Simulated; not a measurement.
TiAl3

The calculation's input:

```
crystal:
  lattice:
    - [2.839677, 0.0, 0.0]
    - [0.0, 4.681264, 0.0]
    - [0.0, 0.0, 4.900742]
  atoms:
    - { symbol: Ti, position: [0.0, 0.5, 0.165916] }
    - { symbol: Al, position: [0.5, 0.5, 0.667271] }
    - { symbol: Al, position: [0.5, 0.0, 0.330912] }
    - { symbol: Al, position: [0.0, 0.0, 0.8359] }
basis:
  ecutwfc: 460
kpoints:
  mp_grid: { grid: [14, 10, 10] }
hamiltonian:
  xc: pbesol
scf:
  occupations: { method: gaussian, width: 0.1 }
output:
  forces: true
  stress: true
  eigenvalues: true
  write_density: true
  write_potential: true
  elf: true
  volumetric_format: npy
```

Run with:

```sh
dft run input.yaml --threads 1 --pin off --max-ram 2560MiB --backend cpu --events-out ev --progress --plain --runs-dir out
```

Below, planes, directions and counts refer to the conventional cell (a = 2.84 Å, b = 4.68 Å, c = 4.90 Å, α = 90.00°, β = 90.00°, γ = 90.00°).

Space group Pmm2; a cell that goes back to a database of computed crystals (as listed there, or changed since), not necessarily the ambient phase; computed pressure about −2 GPa in this cell; computed without spin polarisation.

Computed with DFT PBEsol, scalar-relativistic, plane waves, PAW.

The density is the valence pseudo-density of a PAW calculation; it isn't the true density close to the nuclei.

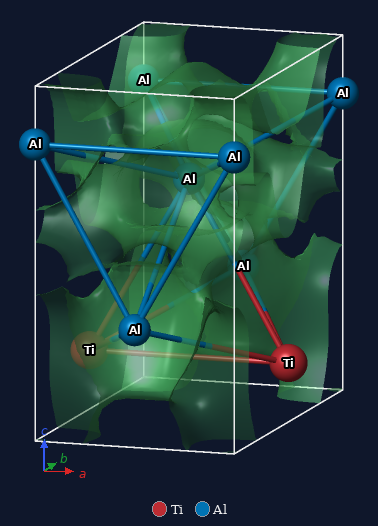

Figure 1. Isosurface of the ELF at 0.55 (green), seen slightly off an axis. Core shells and regions of very low density are left out. Sticks mark near contacts.

Describe the localisation domains.

The surface consists of one network that runs through the whole crystal, counted in one cell of 4 atoms. Regions shared between cells count once. Along the contacts the grid gives the following. Al–Al (2.81 Å): the ELF peaks at about 0.60 between the atoms. Ti–Al (2.83 Å): the ELF is about 0.40 at the midpoint.

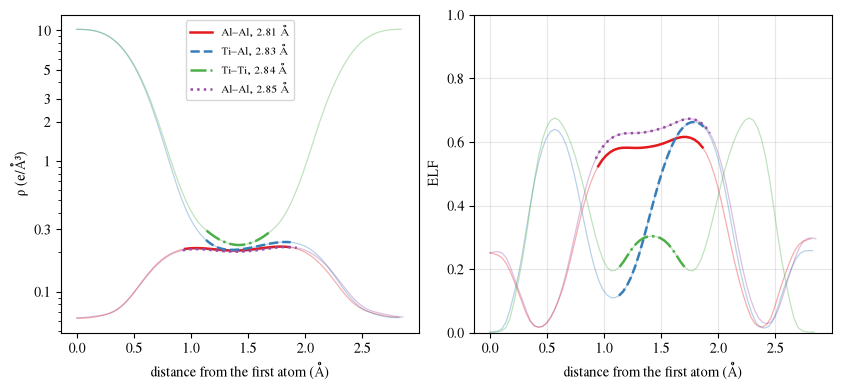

Figure 2. Valence charge density (pseudo) and electron localisation function along straight lines between neighbouring atoms. Thin, pale parts lie inside the atomic spheres.

Compare the contacts.

Al–Al (2.81 Å): ρ at the midpoint is about 0.21 e/Å³; the ELF peaks at about 0.60 between the atoms.
Ti–Al (2.83 Å): ρ at the midpoint is about 0.21 e/Å³; the ELF is about 0.40 at the midpoint.
Ti–Ti (2.84 Å): the density is about 0.23 e/Å³ at the midpoint; the ELF is about 0.30 at the midpoint.
Al–Al (2.85 Å): the density is about 0.2 e/Å³ at the midpoint; the ELF peaks at about 0.65 between the atoms.

Does the calculation make it a metal, or give it a gap?

It is metallic or semimetallic at this level of theory: no gap opens.

Run time: the PBEsol single point behind this (4 atoms in its input) took 32 s (wall time) on one thread of virtual AMD Turin (Zen 5), with a peak memory of 0.64 GiB. The host was shared, so the time is rough. The program was a development build.
